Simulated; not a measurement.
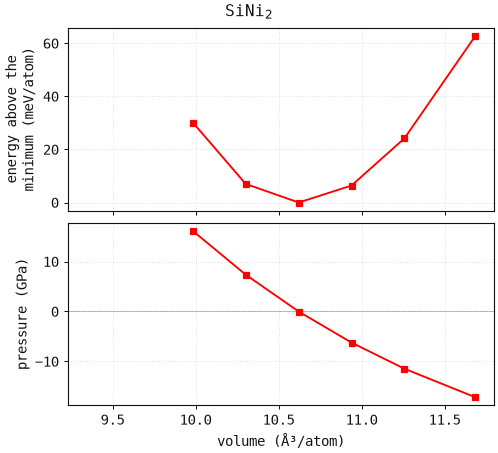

The figure shows the energy above the minimum and pressure against volume for SiNi₂, space group P6_3/mmc (No. 194).

Starting cell:
```yaml
crystal:
  lattice:
    - [3.86846, 0.00000, 0.00000]
    - [-1.93423, 3.35019, 0.00000]
    - [0.00000, 0.00000, 4.91699]
  atoms:
    - { symbol: Si, position: [0.33333, 0.66667, 0.75000] }
    - { symbol: Si, position: [0.66667, 0.33333, 0.25000] }
    - { symbol: Ni, position: [0.00000, 0.00000, 0.00000] }
    - { symbol: Ni, position: [0.00000, 0.00000, 0.50000] }
    - { symbol: Ni, position: [0.33333, 0.66667, 0.25000] }
    - { symbol: Ni, position: [0.66667, 0.33333, 0.75000] }
```

How it was computed, with an electronic-structure code: third-order Birch-Murnaghan fit to density functional energies at scaled volumes of the given relaxed cell, shape and atoms relaxed at each volume; energies count from the fitted minimum; plane waves with PAW datasets, Γ-centred k mesh. Level: PBEsol, no spin polarisation.

wave cutoff 420 eV; k mesh 12×12×8; occupations Gaussian; smearing width 0.1 eV.

The points at volume 9.346 Å³/atom and 9.665 Å³/atom are left out of the plot. What values does the calculation give there?

```
volume (Å³/atom)  energy above the minimum (meV/atom)  pressure (GPa)
           9.346                                136.7           38.81
           9.665                                 72.1           26.50
```

Keep in mind: no spin polarisation, a magnetic state may lie lower.

Wall times with 6 atoms in the input, where recorded: PBEsol fixed-volume relaxation (7 runs), 56 to 69 s each; PBEsol cell relaxation, 70 s. They ran on one thread of Arm Neoverse V2. Launch command: `dft run input.yaml --threads 1 --pin off --max-ram 2560MiB --backend cpu --events-out ev --progress --plain --runs-dir out`. This isn't a like-for-like benchmark. The hosts were shared with other jobs. The program was a development build.
